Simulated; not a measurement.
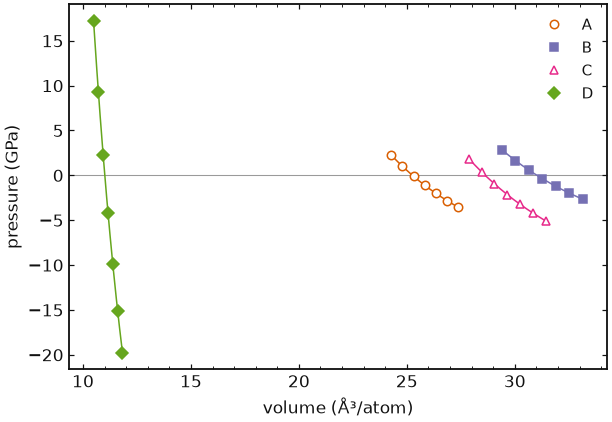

The figure shows the pressure against volume, with one curve for each compound, for CaSe, NbC, SnTe and YSb (all in space group Fm-3m (No. 225)). The labels are replaced by letters.

How it was computed, with an electronic-structure code: all-electron LAPW DFT, no spin polarisation; energies at scaled volumes of the given cell, shape and fractions fixed, counted from the fit's minimum, third-order Birch-Murnaghan fit. Level: PBEsol.

occupations Fermi–Dirac; smearing width 0.05 eV; potentials all electron LAPW, scalar relativistic.

Q: Which letter stands for which compound?

A: A: CaSe; B: SnTe; C: YSb; D: NbC.

Cost: 4 timed runs behind this (PBEsol equation of state; inputs of 2 atoms) took 35 to 72 s of wall time each, on one thread of various Arm Neoverse and Intel Xeon processors. The hosts were shared, and the program was a development build.
